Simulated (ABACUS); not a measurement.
## Ge: band-structure run (part 2 of 3)

Continued. System: Ge (Fd-3m, 2 atoms in the cell). Method: Kohn-Sham DFT of a periodic cell, PBE, spin-orbit coupling, PseudoDojo NC FR 0.4 PBE stringent, no spin polarisation (ABACUS 3.10.1); cutoff 1687.11 eV, 5×5×5 k-mesh, fermi-dirac of 0.05 eV. The structure derives from an entry of the Crystallography Open Database.

Geometry of the input (Å; fractional positions):
```
0.0000  2.8289  2.8289
2.8289  0.0000  2.8289
2.8289  2.8289  0.0000
Ge 0.7500  0.7500  0.7500
Ge 0.5000  0.5000  0.5000
```

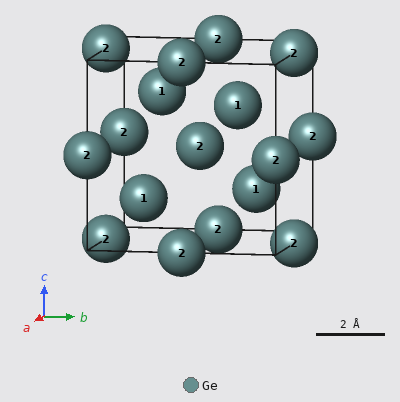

The structure (spheres-only view of the cell 4 times as large as that of the calculation, set on its symmetry axes, seen slightly off an axis; atoms are numbered from 1 in the order of the input).

Log, continued:
```
 STATE ENERGY(eV) AND OCCUPATIONS    NSPIN == 4
 1/125 kpoint (Cartesian) = 0.0000 0.0000 0.0000 (1780 pws)
       1       -153.607     0.00800000
       2       -153.607     0.00800000
       3       -153.605     0.00800000
       4       -153.605     0.00800000
       5       -103.585     0.00800000
       6       -103.585     0.00800000
       7       -103.581     0.00800000
       8       -103.581     0.00800000
       9       -99.3237     0.00800000
      10       -99.3237     0.00800000
      11       -99.3237     0.00800000
      12       -99.3237     0.00800000
      13       -99.3150     0.00800000
      14       -99.3150     0.00800000
      15       -99.3150     0.00800000
      16       -99.3150     0.00800000
      17       -14.8242     0.00800000
      18       -14.8242     0.00800000
      19       -14.8242     0.00800000
      20       -14.8242     0.00800000
      21       -14.7606     0.00800000
      22       -14.7606     0.00800000
      23       -14.7606     0.00800000
      24       -14.7606     0.00800000
      25       -14.3243     0.00800000
      26       -14.3243     0.00800000
      27       -14.1825     0.00800000
      28       -14.1825     0.00800000
      29       -14.1825     0.00800000
      30       -14.1825     0.00800000
      31       -14.1415     0.00800000
      32       -14.1415     0.00800000
      33       -14.1415     0.00800000
      34       -14.1415     0.00800000
      35       -14.0732     0.00800000
      36       -14.0732     0.00800000
      37       -2.42991     0.00800000
      38       -2.42991     0.00800000
      39        10.1659     0.00797783
      40        10.1659     0.00797783
      41        10.4377     0.00488752
      42        10.4377     0.00488752
      43        10.4435     0.00466177
      44        10.4435     0.00466177
      45        10.4435     0.00466177
      46        10.4435     0.00466177
      47        12.7904    4.60573e-23
      48        12.7904    4.60573e-23
      49        13.0058    6.19717e-25
      50        13.0058    6.19717e-25
      51        13.0058    6.19717e-25
      52        13.0058    6.19717e-25
      53        17.1923    2.68699e-61
      54        17.1923    2.68699e-61
      55        19.7903    7.28782e-84
      56        19.7903    7.28782e-84
      57        19.7903    7.28782e-84
      58        19.7903    7.28782e-84
      59        22.2364        0.00000
      60        22.2364        0.00000
      61        22.3261        0.00000
      62        22.3261        0.00000
      63        22.3261        0.00000
      64        22.3261        0.00000
      65        35.5944        0.00000
      66        35.5944        0.00000

 2/125 kpoint (Cartesian) = -0.035349 0.035349 0.035349 (1798 pws)
       1       -153.607     0.00800000
       2       -153.607     0.00800000
       3       -153.605     0.00800000
       4       -153.605     0.00800000
       5       -103.585     0.00800000
       6       -103.585     0.00800000
       7       -103.581     0.00800000
       8       -103.581     0.00800000
       9       -99.3241     0.00800000
      10       -99.3241     0.00800000
      11       -99.3231     0.00800000
      12       -99.3231     0.00800000
      13       -99.3160     0.00800000
      14       -99.3160     0.00800000
      15       -99.3149     0.00800000
      16       -99.3149     0.00800000
      17       -14.8269     0.00800000
      18       -14.8269     0.00800000
      19       -14.8175     0.00800000
      20       -14.8175     0.00800000
      21       -14.7666     0.00800000
      22       -14.7666     0.00800000
      23       -14.7562     0.00800000
      24       -14.7562     0.00800000
      25       -14.3084     0.00800000
      26       -14.3084     0.00800000
      27       -14.2065     0.00800000
      28       -14.2065     0.00800000
      29       -14.1941     0.00800000
      30       -14.1941     0.00800000
      31       -14.1279     0.00800000
      32       -14.1279     0.00800000
      33       -14.1248     0.00800000
      34       -14.1248     0.00800000
      35       -14.0795     0.00800000
      36       -14.0795     0.00800000
      37       -1.95094     0.00800000
      38       -1.95094     0.00800000
      39        6.54589     0.00800000
      40        6.54589     0.00800000
      41        9.59284     0.00800000
      42        9.59284     0.00800000
      43        9.77296     0.00799999
      44        9.77296     0.00799999
      45        11.2379    1.40646e-09
      46        11.2379    1.40646e-09
      47        13.7382    2.69755e-31
      48        13.7382    2.69755e-31
      49        13.8825    1.50398e-32
      50        13.8825    1.50398e-32
      51        15.2051    4.89474e-44
      52        15.2051    4.89474e-44
      53        19.0770    1.14465e-77
      54        19.0770    1.14465e-77
      55        19.0942    8.11532e-78
      56        19.0942    8.11532e-78
      57        19.1154    5.31113e-78
      58        19.1154    5.31113e-78
      59        22.7316        0.00000
      60        22.7316        0.00000
      61        26.1498        0.00000
      62        26.1498        0.00000
      63        26.2210        0.00000
      64        26.2210        0.00000
      65        30.5286        0.00000
      66        30.5286        0.00000

 3/125 kpoint (Cartesian) = -0.070699 0.070699 0.070699 (1794 pws)
       1       -153.607     0.00800000
       2       -153.607     0.00800000
       3       -153.605     0.00800000
       4       -153.605     0.00800000
       5       -103.585     0.00800000
       6       -103.585     0.00800000
       7       -103.582     0.00800000
       8       -103.582     0.00800000
       9       -99.3247     0.00800000
      10       -99.3247     0.00800000
      11       -99.3213     0.00800000
      12       -99.3213     0.00800000
      13       -99.3184     0.00800000
      14       -99.3184     0.00800000
      15       -99.3147     0.00800000
      16       -99.3147     0.00800000
      17       -14.8299     0.00800000
      18       -14.8299     0.00800000
      19       -14.8026     0.00800000
      20       -14.8026     0.00800000
      21       -14.7799     0.00800000
      22       -14.7799     0.00800000
      23       -14.7506     0.00800000
      24       -14.7506     0.00800000
      25       -14.2770     0.00800000
      26       -14.2770     0.00800000
      27       -14.2388     0.00800000
      28       -14.2388     0.00800000
      29       -14.2058     0.00800000
      30       -14.2058     0.00800000
      31       -14.1127     0.00800000
      32       -14.1127     0.00800000
      33       -14.1073     0.00800000
      34       -14.1073     0.00800000
      35       -14.0934     0.00800000
      36       -14.0934     0.00800000
      37      -0.723046     0.00800000
      38      -0.723046     0.00800000
      39        3.37236     0.00800000
      40        3.37236     0.00800000
      41        8.94520     0.00800000
      42        8.94520     0.00800000
      43        9.12367     0.00800000
      44        9.12367     0.00800000
      45        10.6371    0.000226130
      46        10.6371    0.000226130
      47        14.1176    1.36652e-34
      48        14.1176    1.36652e-34
      49        14.2214    1.71458e-35
      50        14.2214    1.71458e-35
      51        18.5193    7.99680e-73
      52        18.5193    7.99680e-73
      53        19.5816    4.73530e-82
      54        19.5816    4.73530e-82
      55        20.9073        0.00000
      56        20.9073        0.00000
      57        20.9740        0.00000
      58        20.9740        0.00000
      59        23.3044        0.00000
      60        23.3044        0.00000
      61        25.1979        0.00000
      62        25.1979        0.00000
      63        25.2891        0.00000
      64        25.2891        0.00000
      65        27.7308        0.00000
      66        27.7308        0.00000

 4/125 kpoint (Cartesian) = -0.10605 0.10605 0.10605 (1798 pws)
       1       -153.607     0.00800000
       2       -153.607     0.00800000
       3       -153.605     0.00800000
       4       -153.605     0.00800000
       5       -103.585     0.00800000
       6       -103.585     0.00800000
       7       -103.582     0.00800000
       8       -103.582     0.00800000
       9       -99.3247     0.00800000
      10       -99.3247     0.00800000
      11       -99.3213     0.00800000
      12       -99.3213     0.00800000
      13       -99.3184     0.00800000
      14       -99.3184     0.00800000
      15       -99.3147     0.00800000
      16       -99.3147     0.00800000
      17       -14.8299     0.00800000
      18       -14.8299     0.00800000
      19       -14.8026     0.00800000
      20       -14.8026     0.00800000
      21       -14.7799     0.00800000
      22       -14.7799     0.00800000
      23       -14.7506     0.00800000
      24       -14.7506     0.00800000
      25       -14.2770     0.00800000
      26       -14.2770     0.00800000
      27       -14.2388     0.00800000
      28       -14.2388     0.00800000
      29       -14.2058     0.00800000
      30       -14.2058     0.00800000
      31       -14.1127     0.00800000
      32       -14.1127     0.00800000
      33       -14.1073     0.00800000
      34       -14.1073     0.00800000
      35       -14.0934     0.00800000
      36       -14.0934     0.00800000
      37      -0.723046     0.00800000
      38      -0.723046     0.00800000
      39        3.37236     0.00800000
      40        3.37236     0.00800000
      41        8.94520     0.00800000
      42        8.94520     0.00800000
      43        9.12367     0.00800000
      44        9.12367     0.00800000
      45        10.6371    0.000226130
      46        10.6371    0.000226130
      47        14.1176    1.36652e-34
      48        14.1176    1.36652e-34
      49        14.2214    1.71458e-35
      50        14.2214    1.71458e-35
      51        18.5193    7.99680e-73
      52        18.5193    7.99680e-73
      53        19.5816    4.73530e-82
      54        19.5816    4.73530e-82
      55        20.9073        0.00000
      56        20.9073        0.00000
      57        20.9740        0.00000
      58        20.9740        0.00000
      59        23.3044        0.00000
      60        23.3044        0.00000
      61        25.1979        0.00000
      62        25.1979        0.00000
      63        25.2891        0.00000
      64        25.2891        0.00000
      65        27.7308        0.00000
      66        27.7308        0.00000

 5/125 kpoint (Cartesian) = -0.14140 0.14140 0.14140 (1812 pws)
       1       -153.607     0.00800000
       2       -153.607     0.00800000
       3       -153.605     0.00800000
       4       -153.605     0.00800000
       5       -103.585     0.00800000
       6       -103.585     0.00800000
       7       -103.581     0.00800000
       8       -103.581     0.00800000
       9       -99.3241     0.00800000
      10       -99.3241     0.00800000
      11       -99.3231     0.00800000
      12       -99.3231     0.00800000
      13       -99.3160     0.00800000
      14       -99.3160     0.00800000
      15       -99.3149     0.00800000
      16       -99.3149     0.00800000
      17       -14.8269     0.00800000
      18       -14.8269     0.00800000
      19       -14.8175     0.00800000
      20       -14.8175     0.00800000
      21       -14.7666     0.00800000
      22       -14.7666     0.00800000
      23       -14.7562     0.00800000
      24       -14.7562     0.00800000
      25       -14.3084     0.00800000
      26       -14.3084     0.00800000
      27       -14.2065     0.00800000
      28       -14.2065     0.00800000
      29       -14.1941     0.00800000
      30       -14.1941     0.00800000
      31       -14.1279     0.00800000
      32       -14.1279     0.00800000
      33       -14.1248     0.00800000
      34       -14.1248     0.00800000
      35       -14.0795     0.00800000
      36       -14.0795     0.00800000
      37       -1.95094     0.00800000
      38       -1.95094     0.00800000
      39        6.54589     0.00800000
      40        6.54589     0.00800000
      41        9.59284     0.00800000
      42        9.59284     0.00800000
      43        9.77296     0.00799999
      44        9.77296     0.00799999
      45        11.2379    1.40646e-09
      46        11.2379    1.40646e-09
      47        13.7382    2.69755e-31
      48        13.7382    2.69755e-31
      49        13.8825    1.50398e-32
      50        13.8825    1.50398e-32
      51        15.2051    4.89474e-44
      52        15.2051    4.89474e-44
      53        19.0770    1.14465e-77
      54        19.0770    1.14465e-77
      55        19.0942    8.11532e-78
      56        19.0942    8.11532e-78
      57        19.1154    5.31113e-78
      58        19.1154    5.31113e-78
      59        22.7316        0.00000
      60        22.7316        0.00000
      61        26.1498        0.00000
      62        26.1498        0.00000
      63        26.2210        0.00000
      64        26.2210        0.00000
      65        30.5286        0.00000
      66        30.5286        0.00000

 6/125 kpoint (Cartesian) = 0.035349 -0.035349 0.035349 (1796 pws)
       1       -153.607     0.00800000
       2       -153.607     0.00800000
       3       -153.605     0.00800000
       4       -153.605     0.00800000
       5       -103.585     0.00800000
       6       -103.585     0.00800000
       7       -103.581     0.00800000
       8       -103.581     0.00800000
       9       -99.3241     0.00800000
      10       -99.3241     0.00800000
      11       -99.3231     0.00800000
      12       -99.3231     0.00800000
      13       -99.3160     0.00800000
      14       -99.3160     0.00800000
      15       -99.3149     0.00800000
      16       -99.3149     0.00800000
      17       -14.8269     0.00800000
      18       -14.8269     0.00800000
      19       -14.8175     0.00800000
      20       -14.8175     0.00800000
      21       -14.7666     0.00800000
      22       -14.7666     0.00800000
      23       -14.7562     0.00800000
      24       -14.7562     0.00800000
      25       -14.3084     0.00800000
      26       -14.3084     0.00800000
      27       -14.2065     0.00800000
      28       -14.2065     0.00800000
      29       -14.1941     0.00800000
      30       -14.1941     0.00800000
      31       -14.1279     0.00800000
      32       -14.1279     0.00800000
      33       -14.1248     0.00800000
      34       -14.1248     0.00800000
      35       -14.0795     0.00800000
      36       -14.0795     0.00800000
      37       -1.95094     0.00800000
      38       -1.95094     0.00800000
      39        6.54589     0.00800000
      40        6.54589     0.00800000
      41        9.59284     0.00800000
      42        9.59284     0.00800000
      43        9.77296     0.00799999
      44        9.77296     0.00799999
      45        11.2379    1.40646e-09
      46        11.2379    1.40646e-09
      47        13.7382    2.69755e-31
      48        13.7382    2.69755e-31
      49        13.8825    1.50398e-32
      50        13.8825    1.50398e-32
      51        15.2051    4.89474e-44
      52        15.2051    4.89474e-44
      53        19.0770    1.14465e-77
      54        19.0770    1.14465e-77
      55        19.0942    8.11532e-78
      56        19.0942    8.11532e-78
      57        19.1154    5.31113e-78
      58        19.1154    5.31113e-78
      59        22.7316        0.00000
      60        22.7316        0.00000
      61        26.1498        0.00000
      62        26.1498        0.00000
      63        26.2210        0.00000
      64        26.2210        0.00000
      65        30.5286        0.00000
      66        30.5286        0.00000

[... levels at 119 further k points ...]

-------------------------------------------------------------------------------------------
       Total Magnetism (uB)                    x                    y                    z
-------------------------------------------------------------------------------------------
                        Ge1         0.0000000000         0.0000000000         0.0000000000
                        Ge2         0.0000000000         0.0000000000         0.0000000000
-------------------------------------------------------------------------------------------

-------------------------------------------------------------------------------------------
       Total Magnetism (uB)       Magnitude (uB)       Polar (degree)     Azimuth (degree)
-------------------------------------------------------------------------------------------
                        Ge1         0.0000000000                 -nan         0.0000000000
                        Ge2         0.0000000000                 -nan         0.0000000000
-------------------------------------------------------------------------------------------

 correction force for each atom along direction 1 is 2.84455e-13
 correction force for each atom along direction 2 is -5.48314e-13
 correction force for each atom along direction 3 is 2.20171e-13
------------------------------------------------------------------------------------------
 TOTAL-FORCE (eV/Angstrom)
------------------------------------------------------------------------------------------
                       Ge1         0.0000000000         0.0000000000         0.0000000000
                       Ge2         0.0000000000         0.0000000000         0.0000000000
------------------------------------------------------------------------------------------

----------------------------------------------------------------
 TOTAL-STRESS (KBAR)
----------------------------------------------------------------
        45.4825423810        -0.0000000001         0.0000000001
        -0.0000000001        45.4825423787        -0.0000000003
         0.0000000001        -0.0000000003        45.4825423793
----------------------------------------------------------------
 TOTAL-PRESSURE: 45.482542 KBAR

 --------------------------------------------
 !FINAL_ETOT_IS -15216.2265492421611270 eV
 --------------------------------------------
```

Standard output:
```
ABACUS v3.10.1

               Atomic-orbital Based Ab-initio Computation at UStc                    Local thread limit: 96

%%%%%%%%%%%%%%%%%%%%%%%%%%%%%%%%%%%%%%%%%%%%%%%%%%%%%%%%%%%%%%%%%%%%%%%%%%%%%%%%%%%%%%%%%%%%%%%%%%%%%%%%%
 Warning: the number of valence electrons in pseudopotential > 4 for Ge: [Ar] 3d10 4s2 4p2
 Pseudopotentials with additional electrons can yield (more) accurate outcomes, but may be less efficient.
 If you're confident that your chosen pseudopotential is appropriate, you can safely ignore this warning.
%%%%%%%%%%%%%%%%%%%%%%%%%%%%%%%%%%%%%%%%%%%%%%%%%%%%%%%%%%%%%%%%%%%%%%%%%%%%%%%%%%%%%%%%%%%%%%%%%%%%%%%%%

 UNIFORM GRID DIM        : 54 * 54 * 54
 UNIFORM GRID DIM(BIG)   : 27 * 27 * 27
 ---------------------------------------------------------
 Self-consistent calculations for electrons
 ---------------------------------------------------------
 SPIN    KPOINTS         PROCESSORS  THREADS     NBASE
 4       125             4           4           88
 ---------------------------------------------------------
 Use Systematically Improvable Atomic bases
 ---------------------------------------------------------
 ELEMENT ORBITALS        NBASE       NATOM       XC
 Ge      3s3p2d-7au      22          2
 ---------------------------------------------------------
 Initial plane wave basis and FFT box
 ---------------------------------------------------------
 -------------------------------------------
 SELF-CONSISTENT :
```

The PBE band structure with spin-orbit coupling behind this (2 atoms in its input) took 32 s on 4 MPI ranks of Intel Xeon Platinum 8259CL (Skylake/Cascade Lake). Launch command: `OMP_NUM_THREADS=1 mpirun -np 4 abacus > log`. The host was shared with other jobs.
